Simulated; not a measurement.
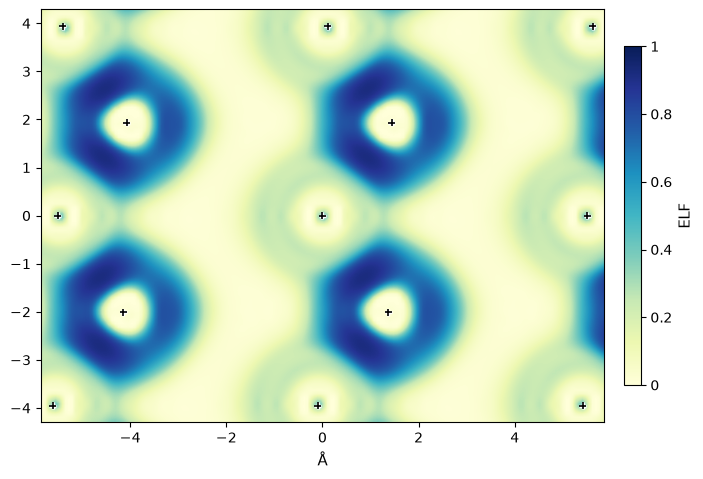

The electron localisation function on a plane through atoms (crosses mark nuclei in the plane).

All numbers below come from DFT PBE, scalar-relativistic, plane waves, PAW.

Candidates:
A. CoO, a = 3.20 Å, b = 3.20 Å, c = 15.29 Å, α = 90.00°, β = 90.00°, γ = 120.00°. Space group R3m; a cell that goes back to a database of computed crystals (as listed there, or changed since), not necessarily the ambient phase; spin-polarised.
B. GaP, a = 5.51 Å, b = 5.57 Å, c = 5.59 Å, α = 89.98°, β = 88.67°, γ = 89.20°. Space group P1; changed on purpose from its base cell (all atoms moved at random (sigma 0.03 A a component), cell strained at random (sigma 0.01)); not relaxed (largest force 1.3 eV/Å).
C. ZnSnO3, a = 5.34 Å, b = 5.34 Å, c = 14.21 Å, α = 90.00°, β = 90.00°, γ = 120.00°. Space group R3c; a cell that goes back to a database of computed crystals (as listed there, or changed since), not necessarily the ambient phase.

### Which system is this?

Candidate B: GaP on the (011̄) plane of the conventional cell, which holds Ga and P. Ga–P (2.43 Å): the ELF peaks at about 0.90 in the valence shell of P, 0.9 Å from its nucleus, and is about 0.75 at the midpoint.

Wall time of the runs, where recorded: PBE single point (8 atoms), 2.1 min on one thread of Intel Xeon Platinum 8259CL (Skylake/Cascade Lake); PBE cell relaxation (10 atoms), 3 min on 2 threads of Arm Neoverse N1. The times give a sense of scale, and aren't a controlled comparison. The hosts were shared, and the program was a development build.
